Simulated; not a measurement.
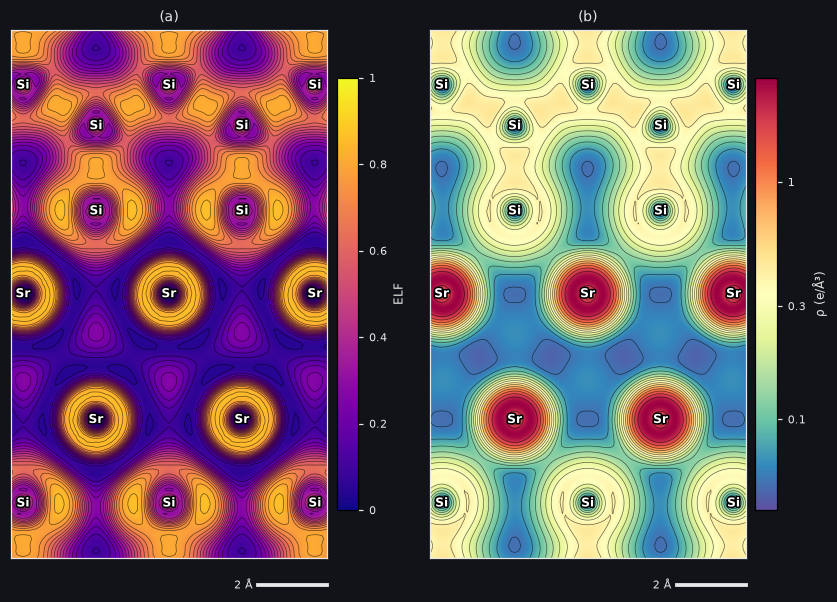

The picture shows: SrSi$_{2}$. (a) ELF; (b) valence charge density (pseudo) on the (010) plane of the conventional cell.

Space group I4₁/amd; changed on purpose from its base cell (shift of Si3 along [0 0 1], its symmetry partners moved alike: +0.000 A in the relaxed cell; c/a of the conventional cell at fixed volume 3.4475); not relaxed (largest force 0.5 eV/Å).

Level of theory: DFT PBEsol, scalar-relativistic, plane waves, PAW.

Core electrons are frozen (PAW), and the valence fields are smoothed inside the atomic spheres.

Q: Interpret the plot.

A:
- Atoms in the plane: Sr and Si.
- Si–Si (2.43 Å): ρ at the midpoint is about 0.45 e/Å³; the ELF peaks at about 0.80 between the atoms.
- Sr–Si (3.22 Å): ρ at the midpoint is about 0.12 e/Å³; the ELF peaks at about 0.75 in the valence shell of Si, 1.0 Å from its nucleus, and drops to about 0.10 between the two atoms.
- Si–Si (2.48 Å): the density is about 0.42 e/Å³ at the midpoint; the ELF peaks at about 0.80 between the atoms.
- Between the atoms the lowest density in this plane is 0.05 e/Å³.
- The features right at Sr lie inside the PAW spheres, where the map follows smoothed inner orbitals and isn't to be read closely.

Q: Metal or insulator at this level of theory?

A: It is gapless in this calculation (a metal or semimetal).

Timing: the PBEsol single point behind this (6 atoms in its input) took 4.5 s of wall time on 4 threads of AMD EPYC 9R45 (Zen 5), with a peak memory of 0.76 GiB. Command: `dft run input.yaml --threads 4 --pin off --max-ram 8192MiB --backend cpu --events-out ev --progress --plain --runs-dir out`. The host was shared, so the time is rough. The program was a development build.
